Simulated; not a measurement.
Take the following structure.

```yaml
crystal:
  lattice:
    - [3.43508, 0.00000, 0.00000]
    - [-1.71754, 2.97486, 0.00000]
    - [0.00000, 0.00000, 5.43454]
  atoms:
    - { symbol: Sb, position: [0.33333, 0.66667, 0.25000] }
    - { symbol: Sb, position: [0.66667, 0.33333, 0.75000] }
```

**Describe what this structure looks like.**

The element is antimony. The atoms follow space group P6_3/mmc (No. 194); the Bravais lattice is primitive hexagonal. In terms of structure types, this is hexagonal close-packed (Mg type). The cell holds two atoms.

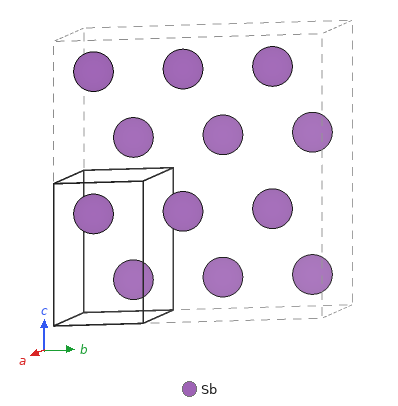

Drawn in the spheres-only manner and seen slightly off an axis. The solid frame is a single conventional unit cell within a 1×3×2 block. Colours: antimony purple.

It goes back to a structure as deposited in the Crystallography Open Database. The cell was then strained or its atoms displaced on purpose. A calculation with the program used it as input.

At this level of theory the cell isn't at rest (stretched, at -5 GPa), so its distances can differ from those at equilibrium, the more so the softer the solid.

Cost: the run behind this (2 atoms in its input) took 14 s of wall time on one thread of Arm Neoverse V2, with a peak memory of 0.36 GiB. Launch command: `dft run input.yaml --threads 1 --pin off --max-ram 3072MiB --backend cpu --events-out ev --progress --plain --runs-dir out`. The host was shared, and the program was a development build.
